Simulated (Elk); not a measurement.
**LaSb: single-point calculation**

- system: LaSb (Fm-3m, 2 atoms in the cell)
- method: DFT, PBEsol, all-electron APW+lo, Dirac cores, scalar-relativistic bands; ground state, no spin polarisation (Elk 11.2.3 (patched build))

The structure derives from an entry of the Crystallography Open Database.

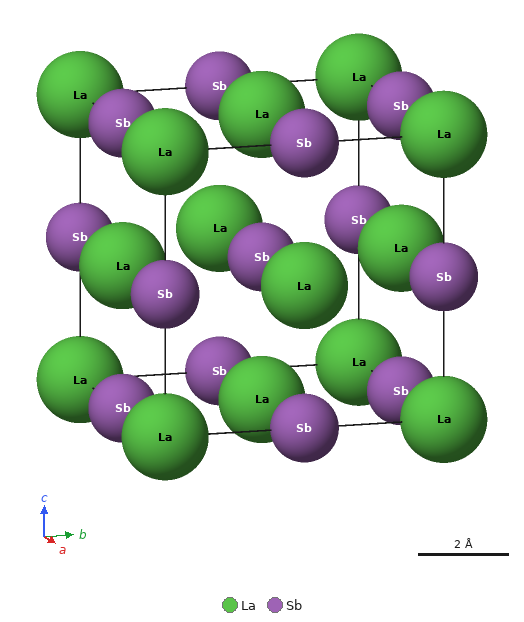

Figure 1. The structure (spheres-only view of the cell 4 times as large as that of the calculation, set on its symmetry axes, seen slightly off an axis).

Input (elk.in)
```
tasks
  0

xctype
  22

rgkmax
  7.5

gmaxvr
  14.0

lmaxapw
  9

lmaxo
  7

lmaxi
  2

nrmtscf
  1.5

lradstp
  4

nempty
  5

epspot
  1e-06

epsengy
  0.0001

maxscl
  150

swidth
  0.001

sppath
  './'

avec
  0.00000000000 6.13216127441 6.13216127441
  6.13216127441 0.00000000000 6.13216127441
  6.13216127441 6.13216127441 0.00000000000

atoms
  2
  'La.in'
  1
  0.000000000000 0.000000000000 0.000000000000   0.000 0.000 0.000
  'Sb.in'
  1
  0.500000000000 0.500000000000 0.500000000000   0.000 0.000 0.000

ngridk
  8 8 8
```

Run as:
```bash
OMP_NUM_THREADS=1 elk
```

Standard output
```
┌─────────────────────────────────┐
│ Elk code version 11.2.3 started │
└─────────────────────────────────┘

Info(readinput): the functional depends on the density's gradient
 twice the muffin-tin radial points are taken where nrmtscf is not given

┌──────────────────┐
│ Current task : 0 │
└──────────────────┘

Warning(gndstate): core states of species 1 leak from the muffin-tin :   0.2217361167E-03

Warning(gndstate): core states of species 2 leak from the muffin-tin :   0.8043465246E-03

┌──────────────────┐
│ Elk code stopped │
└──────────────────┘
```

INFO.OUT (set-up, first and last loops)
```
┌─────────────────────────┐
│ Elk code version 11.2.3 │
└─────────────────────────┘

All units are atomic (Hartree, Bohr, etc.)

┌─────────────────────────────────────────────────┐
│ Ground-state run starting from atomic densities │
└─────────────────────────────────────────────────┘

Lattice vectors :
   0.000000000       6.132161274       6.132161274
   6.132161274       0.000000000       6.132161274
   6.132161274       6.132161274       0.000000000

Reciprocal lattice vectors :
 -0.5123140950      0.5123140950      0.5123140950
  0.5123140950     -0.5123140950      0.5123140950
  0.5123140950      0.5123140950     -0.5123140950

Unit cell volume      :    461.1802498
Brillouin zone volume :   0.5378595756

Muffin-tin inner radius fraction :   0.1000000000E-01

Nuclei treated as point charges

Species : 1 (La)
 parameters loaded from : La.in
 name : lanthanum
 nuclear charge    :   -57.00000000
 electronic charge :    57.00000000
 atomic mass :    253209.2366
 muffin-tin radius :    2.800000000
 number of radial points in muffin-tin :   1049
 inner part over the whole radius :   0.9859371872E-02
 number on inner part of muffin-tin    :    757
 approximate nuclear radius :   0.9226798129E-04
 number of mesh points to nuclear radius :    397
 atomic positions (lattice), magnetic fields (Cartesian) :
  1 :   0.00000000  0.00000000  0.00000000    0.00000000  0.00000000  0.00000000

Species : 2 (Sb)
 parameters loaded from : Sb.in
 name : antimony
 nuclear charge    :   -51.00000000
 electronic charge :    51.00000000
 atomic mass :    221954.9021
 muffin-tin radius :    2.600000000
 number of radial points in muffin-tin :    897
 inner part over the whole radius :   0.9790406005E-02
 number on inner part of muffin-tin    :    645
 approximate nuclear radius :   0.8886795689E-04
 number of mesh points to nuclear radius :    337
 atomic positions (lattice), magnetic fields (Cartesian) :
  1 :   0.50000000  0.50000000  0.50000000    0.00000000  0.00000000  0.00000000

Total number of atoms per unit cell :    2
Total muffin-tin volume :    165.5744992
 ratio of muffin-tin to unit cell volume :   0.3590233955

Spin treatment :
 spin-unpolarised

Number of Bravais lattice symmetries :   48
Number of crystal symmetries         :   48
Crystal has inversion symmetry
Real symmetric eigensolver will be used

k-point grid :      8     8     8
k-point offset :    0.000000000       0.000000000       0.000000000
k-point set is reduced with full crystal symmetry group
Total number of k-points :       29

Muffin-tin radius times maximum |G+k| :    7.500000000
 using average radius
Maximum |G+k| for APW functions       :    2.777777778
Maximum (1/2)|G+k|²                   :    3.858024691
Maximum |G| for potential and density :    14.00000000
Constant for pseudocharge density :   10
 order of it for each species :   17  17
 order of it for pair densities of each species (exact exchange by exxq0 0: 18) :   12  10
Radial integration step length :    4

G-vector grid sizes :     40    40    40
Number of G-vectors :    21331

Maximum angular momentum used for
 APW functions            :    9
 outer part of muffin-tin :    7
 inner part of muffin-tin :    2

Total nuclear charge    :   -108.0000000
Total core charge       :    82.00000000
Total valence charge    :    26.00000000
Total excess charge     :    0.000000000
Total electronic charge :    108.0000000

Effective Wigner radius, rₛ :    1.006435881

Number of empty states         :     10
Total number of valence states :     24
Total number of core states    :     82

Third-order local-orbitals added for an l without core states : T
Total number of local-orbitals :     42

Exchange-correlation functional :     22     0     0
 PBEsol, Phys. Rev. Lett. 100, 136406 (2008)
 gradient requirement :    1
 generalised gradient approximation (GGA)

Smearing type :    3
 Fermi-Dirac
Smearing width :   0.1000000000E-02
Effective electronic temperature (K) :    315.7750248

Mixing type :    3
 Broyden mixing, J. Phys. A: Math. Gen. 17, L317 (1984)

Kohn-Sham potential initialised from atomic data

┌──────────────────────────────┐
│ Self-consistent loop started │
└──────────────────────────────┘

┌─────────────────┐
│ Loop number : 1 │
└─────────────────┘

Energies :
 Fermi                       :     0.11075036910079
 sum of occupied eigenvalues :     -9178.9847617804
 electron kinetic            :      15926.546804267
 core electron kinetic       :      15725.448946940
 Coulomb                     :     -30533.741925965
 Coulomb potential           :     -24609.583720339
 nuclear-nuclear             :     -1351.7725905028
 electron-nuclear            :     -33777.878071521
 Hartree                     :      4595.9087360583
 Madelung                    :     -18228.950065796
 xc potential                :     -495.94784570824
 exchange                    :     -362.08648926574
 correlation                 :     -6.6483544925008
 electron entropic           :    -0.24741899091240E-04
 total energy                :     -14975.929990199

Charges :
 core                        :    82.00000000
 valence                     :    26.00000000
 interstitial                :    4.291616625
 muffin-tins (core leakage)
  species : 1 (La)
   atom 1                    :    54.43505093     (  0.2245020844E-03)
  species : 2 (Sb)
   atom 1                    :    49.27333245     (  0.8290019039E-03)
 total in muffin-tins        :    103.7083834
 total calculated charge     :    107.9985537
 total charge                :    108.0000000
 error                       :   0.1446341261E-02

[... loops left out ...]

┌──────────────────┐
│ Loop number : 15 │
└──────────────────┘

Energies :
 Fermi                       :     0.23123224710585
 sum of occupied eigenvalues :     -9166.5939918452
 electron kinetic            :      15927.570313593
 core electron kinetic       :      15725.410043404
 Coulomb                     :     -30534.121124734
 Coulomb potential           :     -24609.164422934
 nuclear-nuclear             :     -1351.7725905028
 electron-nuclear            :     -33779.101632365
 Hartree                     :      4596.7530981342
 Madelung                    :     -18229.538913267
 xc potential                :     -484.99988250428
 exchange                    :     -362.11378578234
 correlation                 :     -6.6497616356349
 electron entropic           :    -0.40890761219553E-04
 total energy                :     -14975.314399449

Charges :
 core                        :    82.00000000
 valence                     :    26.00000000
 interstitial                :    4.309854909
 muffin-tins (core leakage)
  species : 1 (La)
   atom 1                    :    54.51358824     (  0.2217361167E-03)
  species : 2 (Sb)
   atom 1                    :    49.17655685     (  0.8043465246E-03)
 total in muffin-tins        :    103.6901451
 total calculated charge     :    107.9986235
 total charge                :    108.0000000
 error                       :   0.1376512286E-02

┌──────────────────────────────┐
│ Self-consistent loop stopped │
└──────────────────────────────┘

Warning : core states of species 1 leak from the muffin-tin :   0.2217361167E-03

Warning : core states of species 2 leak from the muffin-tin :   0.8043465246E-03

Wrote STATE.OUT
```

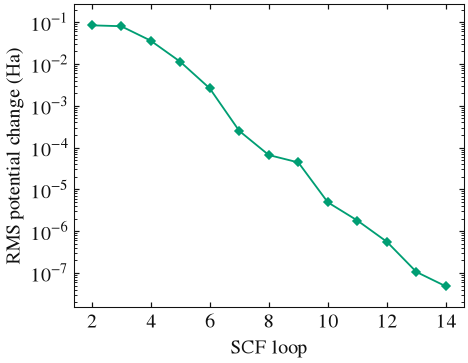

Figure 2. Convergence of the self-consistent field: RMS potential change against the SCF loop. The residual falls at every step.

Results in brief

| quantity | value |
| --- | --- |
| outcome | converged |
| space group (tolerance 0.01 Å) | Fm-3m (225) |
| total energy | −14975.314399 hartree |
| Fermi energy | 0.231232 hartree |
| hardware | 1 thread of Intel Xeon @ 2.90GHz (Ice Lake), 64 GiB of memory available, shared host |
| wall time | 13 s |
| peak memory | 0.09 GiB |

Notes

Warnings of the run: core states of species 1 leak from the muffin-tin; core states of species 2 leak from the muffin-tin.
